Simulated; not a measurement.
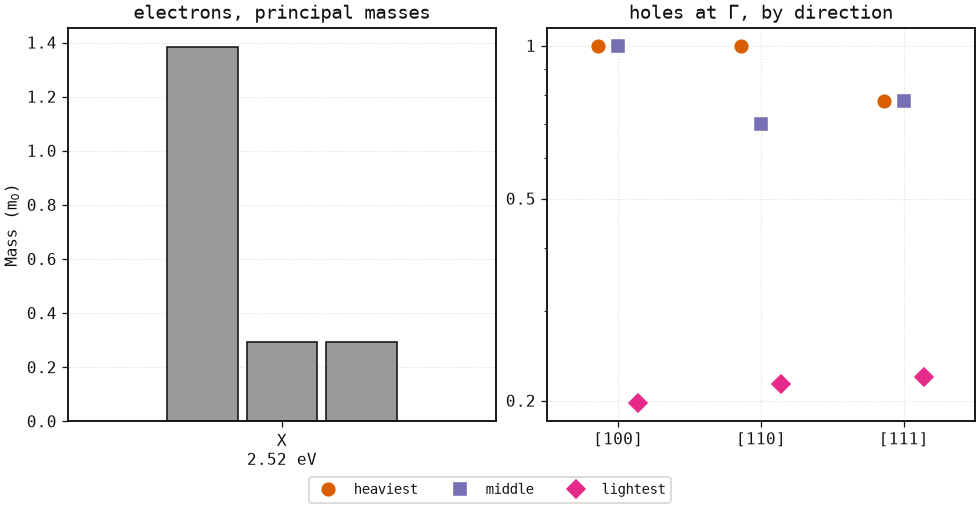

Effective masses at the band extrema of rocksalt CaSe, space group Fm-3m (No. 225), 2 atoms in the primitive cell, in a cell relaxed beforehand (cubic a = 5.935 Å), in units of the free-electron mass, from finite differences of the levels. Left, the three principal masses of each conduction valley, with its energy above the valence top; right, the masses of the bands that meet at the valence top.

r2SCAN, built-in PAW set, no spin polarisation, no spin-orbit coupling, 6×6×6 k mesh, 500 eV cutoff, fixed occupations.

> What are the masses of the lowest valley?

It lies at X, 2.52 eV above the valence top, with one mass of 1.38 and two of 0.291. Its 3 equivalent valleys give a density-of-states mass N^(2/3) (m1 m2 m3)^(1/3) = 1.02, and averaged over them a conductivity mass 3/(1/m1 + 1/m2 + 1/m3) = 0.395.

> How do the hole masses depend on direction?

Along [100] 0.999, 0.999 and 0.198; along [110] 0.999, 0.701 and 0.216; along [111] 0.778, 0.778 and 0.222.

Spin-orbit coupling is left out, which matters for Se. The PAW data sets were made with another functional. LDA, GGA and most meta-GGA functionals understate gaps. Without spin-orbit coupling the bands that meet at the top aren't the heavy and light holes of experiment. An understated gap makes light masses too light.

Run time: the run behind this (2 atoms in its input) took 4.2 s of wall time on one thread of Arm Neoverse V2, with a peak memory of 0.37 GiB. The command was `dft run input.yaml --threads 1 --pin off --max-ram 3072MiB --backend cpu --events-out ev --progress --plain --runs-dir out`. The host was shared, and the program was a development build.
